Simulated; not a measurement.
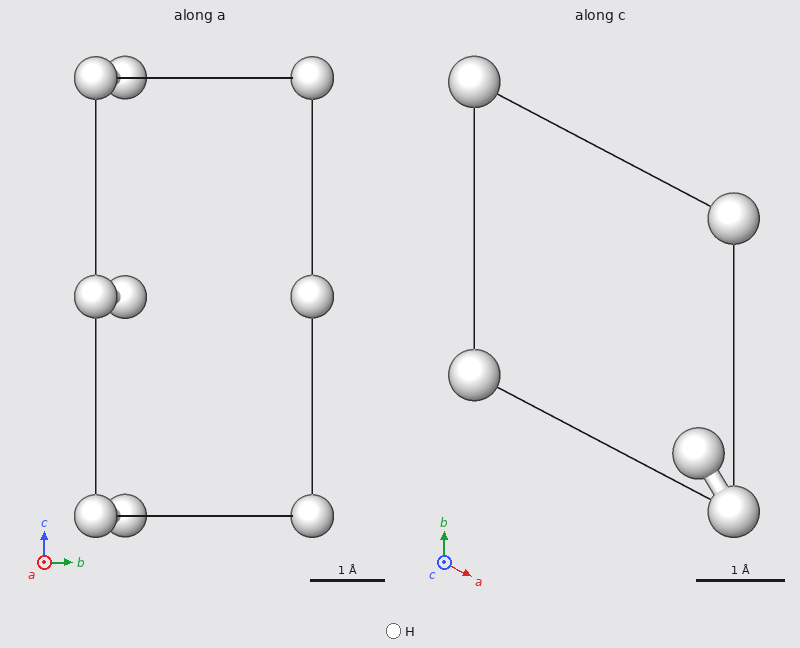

Ball-and-stick representation of a periodic structure, projected along the a axis and along the c axis. The box is the unit cell; atoms on or close to its faces, edges and corners are drawn wherever they repeat.

H, a = 3.35 Å, b = 3.35 Å, c = 6.00 Å, α = 90.00°, β = 90.00°, γ = 117.78°.

Electronic-structure method: unnamed code, DFT LDA, scalar-relativistic, plane waves, PAW. Parameters: 420 eV cutoff, an 8×8×4 k-point grid, Gaussian smearing of 0.05 eV, no spin polarisation.

### Classify it as metallic or gapped, with the value.

An insulator at this level, with a gap of 7.30 eV on the k-mesh (the true edges may lie between mesh points, so the gap can be somewhat smaller).

### Which way would the volume go on relaxing?

The computed pressure is -0.8 GPa (stretched: it would shrink). The stress isn't hydrostatic: its largest component is 1.9 GPa in size.

The structure comes from a structure listed in the Materials Project. The cell was then strained or its atoms displaced on purpose. It was run through an electronic-structure code as a DFT input.

Cost: the LDA single point behind this (4 atoms in its input) took 1.4 s on one thread (processor not recorded). The command was `dft run input.yaml --threads 1 --pin off --max-ram 1228MiB --backend cpu --events-out ev --progress --plain --runs-dir out`. The program was a development build.
